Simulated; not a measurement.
System: Mn₃GaC, space group Pm-3m (No. 221).

The given structure:
```xyz
5
Lattice="3.8960 0.0000 0.0000 0.0000 3.8960 0.0000 0.0000 0.0000 3.8960" Properties=species:S:1:pos:R:3 pbc="T T T"
Mn    0.0000    1.9480    1.9480
Mn    1.9480    0.0000    1.9480
Mn    1.9480    1.9480    0.0000
Ga    0.0000    0.0000    0.0000
C     1.9480    1.9480    1.9480
```

One of the inputs:
```
crystal:
  lattice:
    - [3.896, 0.0, 0.0]
    - [0.0, 3.896, 0.0]
    - [0.0, 0.0, 3.896]
  atoms:
    - { symbol: Mn, position: [0.0, 0.5, 0.5], spin: 4.0 }
    - { symbol: Mn, position: [0.5, 0.0, 0.5], spin: 4.0 }
    - { symbol: Mn, position: [0.5, 0.5, 0.0], spin: 4.0 }
    - { symbol: Ga, position: [0.0, 0.0, 0.0] }
    - { symbol: C, position: [0.5, 0.5, 0.5] }
basis:
  ecutwfc: 420
kpoints:
  mp_grid: { grid: [10, 10, 10] }
hamiltonian:
  xc: pbe
scf:
  occupations: { method: gaussian, width: 0.1 }
  lower_state_search: "off"
output:
  forces: true
  stress: true
  eigenvalues: true
  populations: true
magnetization:
  spin_polarized: true
relax:
  adjacent_minimum: "off"
  f_tol: 0.01
  max_steps: 60
  cell: { stress_tol: 0.05 }
```

Command:
```bash
dft run input.yaml --threads 1 --pin off --max-ram 2560MiB --backend cpu --events-out ev --progress --plain --runs-dir out
```

Method: several magnetic starts of one crystal ranked with cell and atoms relaxed in each order, signs over the magnetic atoms (u up, d down), a propagation vector with a half doubling the cell with reversed moments; plane-wave DFT of a periodic cell. Level: PBE.

cell charge 0 e; exact exchange fraction 0; dispersion correction none; potentials PAW default; wave cutoff 420 eV; k mesh 10x10x10; occupation rule Gaussian; occupation width 0.1 eV.

The k mesh is that of the cell as given; doubled cells use half as many points along the doubled vectors; key: 1 = non-magnetic; 2 = ferromagnetic; 3 = antiferromagnetic doubled q=(1/2 1/2 1/2).

Describe the result: the energy above the lowest of each magnetic start.

Among these starts the lowest is no. 3; the next, no. 2, is 3 meV/atom higher. In rising order: no. 3 (0), no. 2 (3), no. 1 (105), in meV/atom. The largest site moment, in μB, is 0.000 for no. 1, 1.218 for no. 2 and 1.489 for no. 3. The final order is non-magnetic for no. 1, ferromagnetic for no. 2 and antiferromagnetic for no. 3.

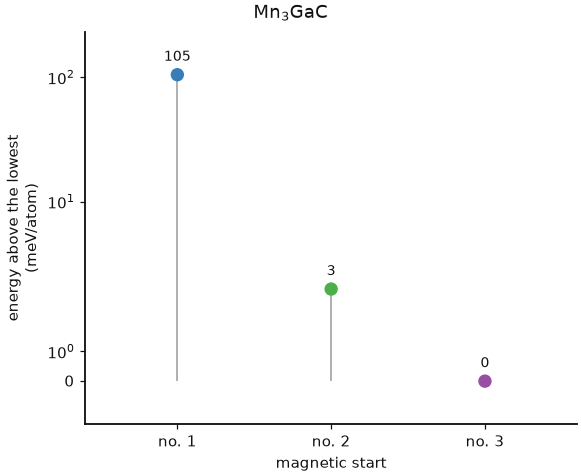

The energy axis is linear near zero and logarithmic beyond.

Time and hardware: 3 timed runs behind this (PBE cell relaxation; inputs of 5 to 10 atoms) took 47 s to 3.6 min of wall time each, on one thread of Intel Xeon at 2.8 GHz (Skylake/Cascade Lake). The hosts were shared, and the program was a development build.
